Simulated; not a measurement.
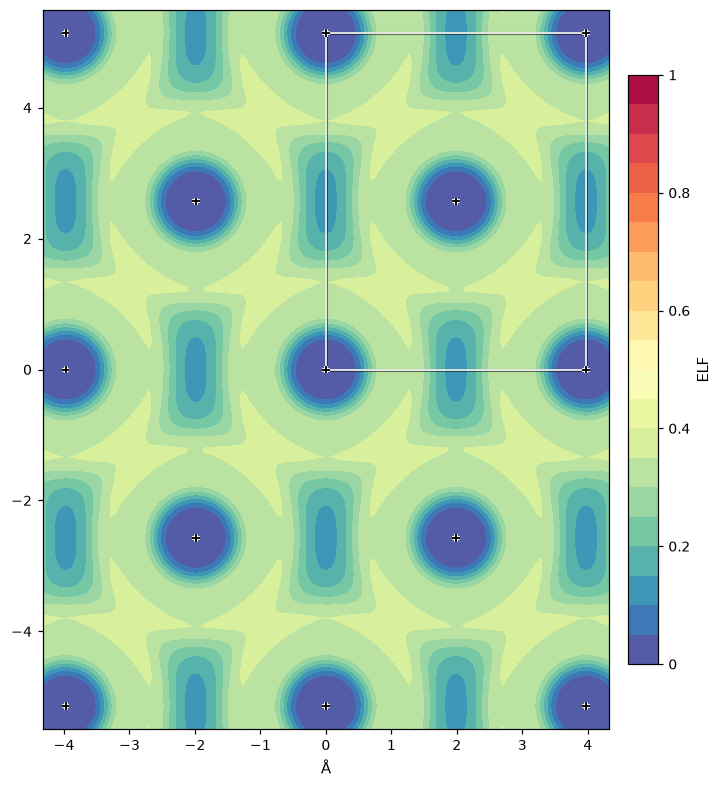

The ELF on a plane through atoms (crosses mark nuclei in the plane).

The calculation used Kohn-Sham DFT of a periodic cell, PBEsol, built-in PAW.

Candidates:
A. AlO2, a = 2.92 Å, b = 10.59 Å, c = 3.57 Å, α = 90.00°, β = 90.00°, γ = 90.00°. Space group Cmcm; a cell that goes back to a database of computed crystals (as listed there, or changed since), not necessarily the ambient phase; not relaxed (largest force 1.2 eV/Å); computed pressure about 6 GPa in this cell.
B. Sn, a = 3.98 Å, b = 3.98 Å, c = 3.25 Å, α = 90.00°, β = 90.00°, γ = 90.00°. Space group I4/mmm; a cell that goes back to a database of computed crystals (as listed there, or changed since), not necessarily the ambient phase.
C. TiO, a = 4.99 Å, b = 4.99 Å, c = 2.87 Å, α = 90.00°, β = 90.00°, γ = 120.00°. Space group P-62m; a cell that goes back to a database of computed crystals (as listed there, or changed since), not necessarily the ambient phase; computed pressure about −6 GPa in this cell.

Q: Which system is this?

A: Candidate B: Sn on the (101̄) plane of the conventional cell, which holds Sn. Sn–Sn (3.25 Å): the ELF is about 0.35 at the midpoint.

Wall-clock times: PBEsol single point (2 runs), 1.4 to 12 s each on 1 to 2 threads; PBEsol band structure (6 atoms), 19 s on one thread. They ran on Intel Xeon Platinum 8259CL (Skylake/Cascade Lake) or Intel Xeon at 2.3 GHz. The times give a sense of scale, and aren't a controlled comparison. The hosts were shared with other jobs. The program was a development build.
